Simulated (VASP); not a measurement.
## Optical-spectrum calculation of InSe (part 1 of 4)

System: InSe (P6₃/mmc, 8 atoms in the cell).
Method: Kohn-Sham DFT of a periodic cell, PBE, VASP PAW PBE potentials, recommended, no spin polarisation (VASP 6.6.1).

The structure derives from an entry of the Crystallography Open Database.

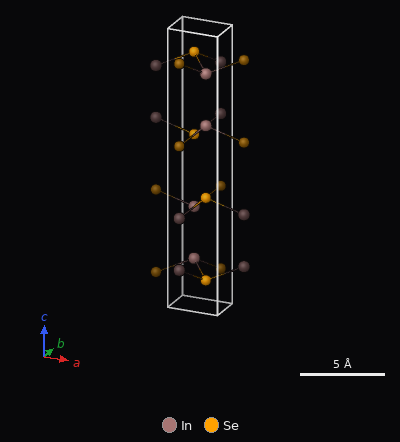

Fig. 1: The structure (ball-and-stick view of the cell of the calculation, seen slightly off an axis; neighbours outside the cell are drawn fainter).

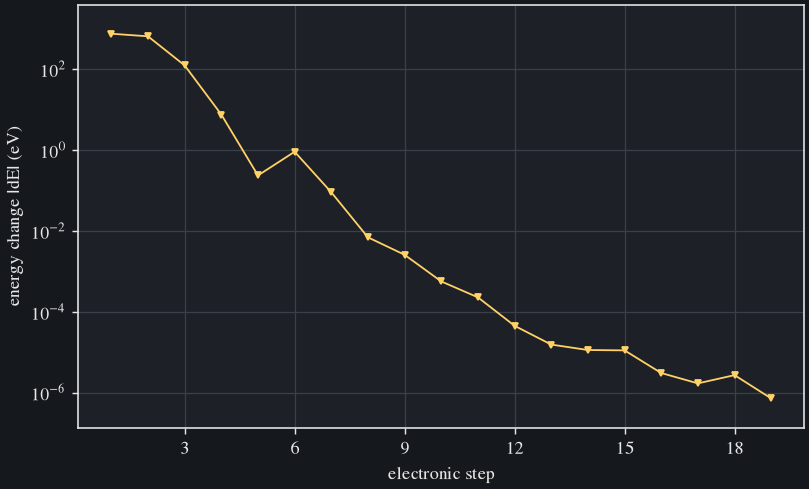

Fig. 2: Convergence of the self-consistent field: energy change |dE| against the electronic step. It takes 19 electronic steps. The density is held fixed in the first few steps, and dE rises again when its update begins.

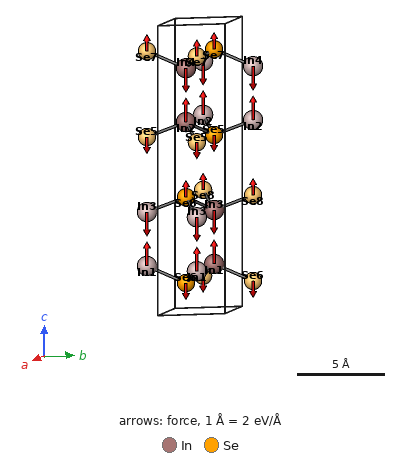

Fig. 3: Forces on the atoms as red arrows (ball-and-stick view of the cell of the calculation, seen slightly off an axis; neighbours outside the cell are drawn fainter; atoms are numbered from 1 in the order of the input). The largest act on all 4 In atoms (2.90 eV/Å); all 4 Se atoms (2.03 eV/Å). The geometry is not a stationary point of this energy.

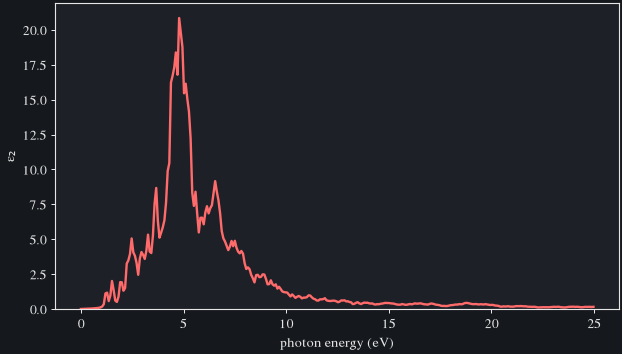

Fig. 4: Imaginary part of the dielectric function (first component that the program prints). The highest peak, 20.8, lies at 4.79 eV.

These pictures come from the run below.

### INCAR
```
PREC     = Accurate       # precision mode
ENCUT    = 400            # plane-wave cutoff, eV
EDIFF    = 1E-6           # SCF threshold, eV
ISMEAR   = 0              # smearing method
SIGMA    = 0.02           # smearing width, eV
LREAL    = F              # projectors in reciprocal space
LASPH    = T              # aspherical terms in the spheres
NELM     = 60             # most SCF steps
ALGO     = Fast           # electronic algorithm
ISIF     = 2              # what is computed and relaxed
LWAVE    = F              # write WAVECAR
LCHARG   = F              # write CHGCAR
GGA      = PE             # functional
LOPTICS  = T              # frequency-dependent dielectric function
NBANDS   = 86             # bands
NEDOS    = 1000           # points of the DOS
CSHIFT   = 0.05
```

### KPOINTS
```
regular mesh
0
Gamma
  12 12 2
```

### POSCAR
```
InSe
1.0
    4.0500000000      0.0000000000      0.0000000000
   -2.0250000000      3.5074028853      0.0000000000
    0.0000000000      0.0000000000     16.9300000000
In Se
4 4
Direct
    0.3333333333      0.6666666667      0.1570000000
    0.6666666667      0.3333333333      0.6570000000
    0.3333333333      0.6666666667      0.3430000000
    0.6666666667      0.3333333333      0.8430000000
    0.3333333333      0.6666666667      0.6020000000
    0.6666666667      0.3333333333      0.1020000000
    0.3333333333      0.6666666667      0.8980000000
    0.6666666667      0.3333333333      0.3980000000
```

Launched with:
```bash
cat potpaw_PBE.64/In_d/POTCAR potpaw_PBE.64/Se/POTCAR > POTCAR
mpirun -np 1 vasp_std > vasp.out
```

### OSZICAR
```
N       E                     dE             d eps       ncg     rms          rms(c)
DAV:   1     0.738939017781E+03    0.73894E+03   -0.25192E+04  6772   0.818E+02
DAV:   2     0.101914755654E+03   -0.63702E+03   -0.58084E+03  6576   0.265E+02
DAV:   3    -0.198161184733E+02   -0.12173E+03   -0.11709E+03  7296   0.114E+02
DAV:   4    -0.272574036187E+02   -0.74413E+01   -0.73900E+01  8040   0.308E+01
DAV:   5    -0.274901375740E+02   -0.23273E+00   -0.23263E+00  8544   0.546E+00    0.114E+01
RMM:   6    -0.265945405221E+02    0.89560E+00   -0.71858E-01  8532   0.280E+00    0.645E+00
RMM:   7    -0.265053058313E+02    0.89235E-01   -0.58907E-01  8352   0.176E+00    0.157E+00
RMM:   8    -0.264984256647E+02    0.68802E-02   -0.83170E-02  9179   0.125E+00    0.411E-01
RMM:   9    -0.265009707660E+02   -0.25451E-02   -0.34630E-02 11054   0.602E-01    0.412E-01
RMM:  10    -0.265015299693E+02   -0.55920E-03   -0.54645E-03 11791   0.202E-01    0.595E-01
RMM:  11    -0.265017560300E+02   -0.22606E-03   -0.95882E-04  8935   0.989E-02    0.496E-01
RMM:  12    -0.265018008344E+02   -0.44804E-04   -0.40614E-04  9215   0.644E-02    0.397E-01
RMM:  13    -0.265018162284E+02   -0.15394E-04   -0.10908E-04 10747   0.281E-02    0.312E-01
RMM:  14    -0.265018275283E+02   -0.11300E-04   -0.31493E-05 11544   0.144E-02    0.256E-01
RMM:  15    -0.265018164612E+02    0.11067E-04   -0.96972E-06  8542   0.123E-02    0.189E-01
RMM:  16    -0.265018134095E+02    0.30517E-05   -0.77675E-06 10228   0.704E-03    0.171E-01
RMM:  17    -0.265018117166E+02    0.16929E-05   -0.20227E-06  7442   0.499E-03    0.136E-01
RMM:  18    -0.265018090086E+02    0.27080E-05   -0.14764E-06  6043   0.494E-03    0.743E-02
RMM:  19    -0.265018082897E+02    0.71884E-06   -0.10254E-06  4533   0.380E-03
   1 F= -.26501808E+02 E0= -.26501732E+02  d E =-.153026E-03
 imaginary and real dielectric function
```

### Parts of OUTCAR
```
PREC = Accurate
   ENCUT = 400
   EDIFF = 1E-6
   ISMEAR = 0
   LREAL = F
   LASPH = T
   NELM = 60
   ISIF = 2
   GGA = PE

 ion  position               nearest neighbor table
   1  0.333  0.667  0.157-   6 2.52   6 2.52   6 2.52   3 3.15
   2  0.667  0.333  0.657-   5 2.52   5 2.52   5 2.52   4 3.15
   3  0.333  0.667  0.343-   8 2.52   8 2.52   8 2.52   1 3.15
   4  0.667  0.333  0.843-   7 2.52   7 2.52   7 2.52   2 3.15
   5  0.333  0.667  0.602-   2 2.52   2 2.52   2 2.52
   6  0.667  0.333  0.102-   1 2.52   1 2.52   1 2.52
   7  0.333  0.667  0.898-   4 2.52   4 2.52   4 2.52
   8  0.667  0.333  0.398-   3 2.52   3 2.52   3 2.52

  LATTYP: Found a hexagonal cell.
 ALAT       =     4.0500000000
 C/A-ratio  =     4.1802469136

  Lattice vectors:

 A1 = (   4.0500000000,   0.0000000000,   0.0000000000)
 A2 = (  -2.0250000000,   3.5074028853,   0.0000000000)
 A3 = (   0.0000000000,   0.0000000000,  16.9300000000)

Analysis of symmetry for initial positions (statically):
=====================================================================
 Subroutine PRICEL returns:
 Original cell was already a primitive cell.

 Routine SETGRP: Setting up the symmetry group for a
 hexagonal supercell.

 Subroutine GETGRP returns: Found 24 space group operations
 (whereof 12 operations were pure point group operations)
 out of a pool of 24 trial point group operations.

The static configuration has the point symmetry D_3d.
 The point group associated with its full space group is D_6h.

Analysis of symmetry for dynamics (positions and initial velocities):
=====================================================================
 Subroutine PRICEL returns:
 Original cell was already a primitive cell.

 Routine SETGRP: Setting up the symmetry group for a
 hexagonal supercell.

 Subroutine GETGRP returns: Found 24 space group operations
 (whereof 12 operations were pure point group operations)
 out of a pool of 24 trial point group operations.

The dynamic configuration has the point symmetry D_3d.
 The point group associated with its full space group is D_6h.

 Subroutine INISYM returns: Found 24 space group operations
 (whereof 12 operations are pure point group operations),
 and found     1 'primitive' translations

----------------------------------------------------------------------------------------

                                     Primitive cell

  volume of cell :     240.4903

  direct lattice vectors                    reciprocal lattice vectors
     4.050000000  0.000000000  0.000000000     0.246913580  0.142555622  0.000000000
    -2.025000000  3.507402885  0.000000000     0.000000000  0.285111244  0.000000000
     0.000000000  0.000000000 16.930000000     0.000000000  0.000000000  0.059066745

  length of vectors
     4.050000000  4.050000000 16.930000000     0.285111244  0.285111244  0.059066745

  position of ions in fractional coordinates (direct lattice)
     0.333333333  0.666666667  0.157000000
     0.666666667  0.333333333  0.657000000
     0.333333333  0.666666667  0.343000000
     0.666666667  0.333333333  0.843000000
     0.333333333  0.666666667  0.602000000
     0.666666667  0.333333333  0.102000000
     0.333333333  0.666666667  0.898000000
     0.666666667  0.333333333  0.398000000

  ion indices of the primitive-cell ions
   primitive index   ion index
                 1           1
                 2           2
                 3           3
                 4           4
                 5           5
                 6           6
                 7           7
                 8           8

----------------------------------------------------------------------------------------

 KPOINTS: regular mesh

Automatic generation of k-mesh.
 Grid dimensions read from file:
 generate k-points for:   12   12    2

 Generating k-lattice:

  Cartesian coordinates                     Fractional coordinates (reciprocal lattice)
     0.020576132  0.011879635  0.000000000     0.083333333 -0.000000000  0.000000000
     0.000000000  0.023759270  0.000000000     0.000000000  0.083333333  0.000000000
     0.000000000  0.000000000  0.029533373     0.000000000  0.000000000  0.500000000

  Length of vectors
     0.023759270  0.023759270  0.029533373

  Shift w.r.t. Gamma in fractional coordinates (k-lattice)
     0.000000000  0.000000000  0.000000000

 Subroutine IBZKPT returns following result:
 ===========================================

 Found     38 irreducible k-points:

 Following reciprocal coordinates:
            Coordinates               Weight
  0.000000  0.000000  0.000000      1.000000
  0.083333 -0.000000  0.000000      6.000000
  0.166667  0.000000  0.000000      6.000000
  0.250000 -0.000000  0.000000      6.000000
  0.333333 -0.000000  0.000000      6.000000
  0.416667 -0.000000  0.000000      6.000000
  0.500000 -0.000000  0.000000      3.000000
  0.083333  0.083333  0.000000      6.000000
  0.166667  0.083333  0.000000     12.000000
  0.250000  0.083333  0.000000     12.000000
  0.333333  0.083333  0.000000     12.000000
  0.416667  0.083333  0.000000     12.000000
  0.166667  0.166667  0.000000      6.000000
  0.250000  0.166667  0.000000     12.000000
  0.333333  0.166667  0.000000     12.000000
  0.416667  0.166667  0.000000      6.000000
  0.250000  0.250000  0.000000      6.000000
  0.333333  0.250000  0.000000     12.000000
  0.333333  0.333333  0.000000      2.000000
  0.000000  0.000000  0.500000      1.000000
  0.083333 -0.000000  0.500000      6.000000
  0.166667  0.000000  0.500000      6.000000
  0.250000 -0.000000  0.500000      6.000000
  0.333333 -0.000000  0.500000      6.000000
 [... further k-points ...]
   k-points           NKPTS =     38   k-points in BZ     NKDIM =     38   number of bands    NBANDS=     86
   number of dos      NEDOS =   1000   number of ions     NIONS =      8
   total plane-waves  NPLWV =  87808
   dimension x,y,z NGX =    28 NGY =   28 NGZ =  112
   dimension x,y,z NGXF=    56 NGYF=   56 NGZF=  224
   ions per type =               4   4
   NGX,Y,Z   is equivalent  to a cutoff of  11.49, 11.49, 11.00 a.u.
   NGXF,Y,Z  is equivalent  to a cutoff of  22.99, 22.99, 22.00 a.u.
 SYSTEM =  unknown system
   PREC   = accura    normal or accurate (medium, high low for compatibility)
   ISTART =      0    job   : 0-new  1-cont  2-samecut
   ICHARG =      2    charge: 1-file 2-atom 10-const
   ISPIN  =      1    spin polarized calculation?
   LNONCOLLINEAR =      F non collinear calculations
   LSORBIT =      F    spin-orbit coupling
   LASPH  =      T    aspherical Exc in radial PAW
   ENCUT  =  400.0 eV  29.40 Ry    5.42 a.u.   6.60  6.60 27.61*2*pi/ulx,y,z
   NELM   =     60;   NELMIN=  2; NELMDL= -5     # of ELM steps
   EDIFF  = 0.1E-05   stopping-criterion for ELM
   LREAL  =      F    real-space projection
   EDIFFG = 0.1E-04   stopping-criterion for IOM
   NSW    =      0    number of steps for IOM
   IBRION =     -1    ionic relax: 0-MD 1-quasi-New 2-CG
   NFREE  =      0    steps in history (QN), initial steepest desc. (CG)
   ISIF   =      2    stress and relaxation
   ISYM   =      2    0-nonsym 1-usesym 2-fastsym
   POTIM  = 0.5000    time-step for ionic-motion
   TEBEG  =    0.0;   TEEND  =   0.0 temperature during run
   PSTRESS=    0.0 pullay stress
   NELECT =      76.0000    total number of electrons
   NUPDOWN=      -1.0000    fix difference up-down
   EMIN   =  10.00;   EMAX   =-10.00  energy-range for DOS
   EFERMI =   0.00;   METHOD = LEGACY
   ISMEAR =     0;   SIGMA  =   0.02  broadening in eV -4-tet -1-fermi 0-gaus
   EFERMI_NEDOS =   21; number of points for ismear=-14 and -15
   IALGO  =     68    algorithm
   IMIX   =      4    mixing-type and parameters
     AMIX     =   0.40;   BMIX     =  1.00
     AMIX_MAG =   1.60;   BMIX_MAG =  1.00
  volume/ion in A,a.u.               =      30.06       202.86
  Fermi-wavevector in a.u.,A,eV,Ry     =   1.115099  2.107232 16.918111  1.243446
  Thomas-Fermi vector in A             =   2.251701
   LORBIT       =      0    0 simple, 1 ext, 2 COOP (PROOUT), +10 PAW based schemes
   GGA     = PE    functional components
   LHFCALC =     F    Hartree Fock is set to
   AEXX    =    0.0000 exact exchange contribution
   IVDW    =     0    specifies the selected vdW correction
   LEPSILON=     F    determine dielectric tensor
   LRPA    =     F    only Hartree local field effects (RPA)
 non-spin polarized calculation
 RMM-DIIS sequential band-by-band and
 Gauss-broadening in eV      SIGMA  =   0.02
  energy-cutoff  :      400.00
  volume of cell :      240.49
 maximum number of plane-waves:      4419
 NGX is ok and might be reduce to    28
   NGX = 13   NGY = 13   NGZ = 55

 number of electron      75.9999992 magnetization

 Free energy of the ion-electron system (eV)
  ---------------------------------------------------
  ext. energy  EPLUGINS =         0.00000000
  ---------------------------------------------------
  free energy    TOTEN  =       -26.50180829 eV

  energy without entropy =      -26.50165526  energy(sigma->0) =      -26.50173178

 E-fermi :   4.3070     XC(G=0):  -8.6734     alpha+bet : -9.1933

 val. band max:        4.2930319809   @ k =   0.0833  -0.0000   0.0000
 cond. band min:       4.4705884225   @ k =   0.0833  -0.0000   0.0000
 fundamental gap:      0.1775564415
 Fermi energy:         4.3070090582
```

The VASP run behind this (8 atoms in its input) took 7 min on one MPI rank of Intel Xeon 6975P-C (Granite Rapids). The host was shared with other jobs, which can slow a run.
